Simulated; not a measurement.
System: ZrO2 (slab).

The calculation's input:

```
crystal:
  lattice:
    - [3.5987746912, 0.0, 0.0]
    - [0.0, 8.8151616927, 0.0]
    - [0.0, 0.0, 25.3887676837]
  atoms:
    - { symbol: Zr, position: [0.5, 0.6666666667, 0.2954062243] }
    - { symbol: O, position: [0.5, 0.4166666667, 0.2954062243] }
    - { symbol: O, position: [0.5, 0.9166666667, 0.2954062243] }
    - { symbol: Zr, position: [0.0, 0.3333333333, 0.3363249794] }
    - { symbol: O, position: [0.0, 0.0833333333, 0.3363249794] }
    - { symbol: O, position: [0.0, 0.5833333333, 0.3363249794] }
    - { symbol: Zr, position: [0.5, 0.0, 0.3772437346] }
    - { symbol: O, position: [0.5, 0.75, 0.3772437346] }
    - { symbol: O, position: [0.5, 0.25, 0.3772437346] }
    - { symbol: Zr, position: [0.0, 0.6666666667, 0.4181624897] }
    - { symbol: O, position: [0.0, 0.4166666667, 0.4181624897] }
    - { symbol: O, position: [0.0, 0.9166666667, 0.4181624897] }
    - { symbol: Zr, position: [0.5, 0.3333333333, 0.4590812449] }
    - { symbol: O, position: [0.5, 0.0833333333, 0.4590812449] }
    - { symbol: O, position: [0.5, 0.5833333333, 0.4590812449] }
    - { symbol: Zr, position: [0.0, 0.0, 0.5] }
    - { symbol: O, position: [0.0, 0.75, 0.5] }
    - { symbol: O, position: [0.0, 0.25, 0.5] }
    - { symbol: Zr, position: [0.5, 0.6666666667, 0.5409187551] }
    - { symbol: O, position: [0.5, 0.4166666667, 0.5409187551] }
    - { symbol: O, position: [0.5, 0.9166666667, 0.5409187551] }
    - { symbol: Zr, position: [0.0, 0.3333333333, 0.5818375103] }
    - { symbol: O, position: [0.0, 0.0833333333, 0.5818375103] }
    - { symbol: O, position: [0.0, 0.5833333333, 0.5818375103] }
    - { symbol: Zr, position: [0.5, 0.0, 0.6227562654] }
    - { symbol: O, position: [0.5, 0.75, 0.6227562654] }
    - { symbol: O, position: [0.5, 0.25, 0.6227562654] }
    - { symbol: Zr, position: [0.0, 0.6666666667, 0.6636750206] }
    - { symbol: O, position: [0.0, 0.4166666667, 0.6636750206] }
    - { symbol: O, position: [0.0, 0.9166666667, 0.6636750206] }
    - { symbol: Zr, position: [0.5, 0.3333333333, 0.7045937757] }
    - { symbol: O, position: [0.5, 0.0833333333, 0.7045937757] }
    - { symbol: O, position: [0.5, 0.5833333333, 0.7045937757] }
basis:
  ecutwfc: 500
kpoints:
  mp_grid: { grid: [7, 3, 1] }
hamiltonian:
  xc: r2scan
scf:
  occupations: { method: gaussian, width: 0.05 }
output:
  forces: true
  eigenvalues: true
  write_density: true
  write_potential: true
  elf: true
  volumetric_format: npy
relax:
  adjacent_minimum: "off"
  f_tol: 0.02
  max_steps: 60
efield:
  axis: 3
  dipole_correction: true
  ramp_width: 0.04
```

Run with:

```sh
dft run input.yaml --threads 4 --pin off --max-ram 10240MiB --backend cpu --events-out ev --progress --plain --runs-dir out
```

The fields are those of the run's last geometry, not of the input's.

Computed with an electronic-structure code, DFT r2SCAN, scalar-relativistic, plane waves, PAW.

### Predict the valence pseudo-density and electron localisation function between the atoms.

Zr–O (1.93 Å): ρ is about 1 e/Å³ halfway; the ELF peaks at about 0.80 in the valence shell of O, 0.6 Å from its nucleus, and drops to about 0.30 between the two atoms; no localised pair shows between them.
Zr–O (2.01 Å): the density is about 0.87 e/Å³ at the midpoint; the ELF peaks at about 0.80 in the valence shell of O, 0.6 Å from its nucleus, and drops to about 0.30 between the two atoms; no shared electron pair shows on this line.
Zr–O (2.08 Å): ρ is about 0.72 e/Å³ halfway; the ELF peaks at about 0.80 in the valence shell of O, 0.6 Å from its nucleus, and drops to about 0.25 between the two atoms: no shared electron pair shows on this line.
Zr–O (2.12 Å): ρ is about 0.64 e/Å³ halfway; the ELF peaks at about 0.85 in the valence shell of O, 0.6 Å from its nucleus, and drops to about 0.20 between the two atoms: no shared electron pair shows on this line.

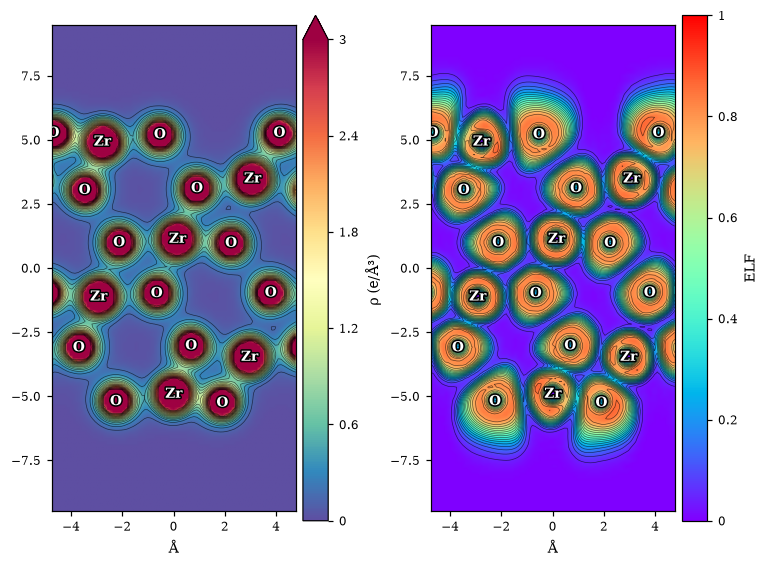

Computed valence pseudo-density and electron localisation function on the (100) plane of the calculation cell, a cut from vacuum to vacuum, in this order. 

In a PAW calculation such maps are meaningful between the atoms, not at the nuclei.

Time and hardware: the r2SCAN relaxation behind this (33 atoms in its input) needed 4 min of wall time on 4 threads of AMD EPYC 9R45 (Zen 5), with a peak memory of 5 GiB. The host was shared with other jobs. The program was a development build.
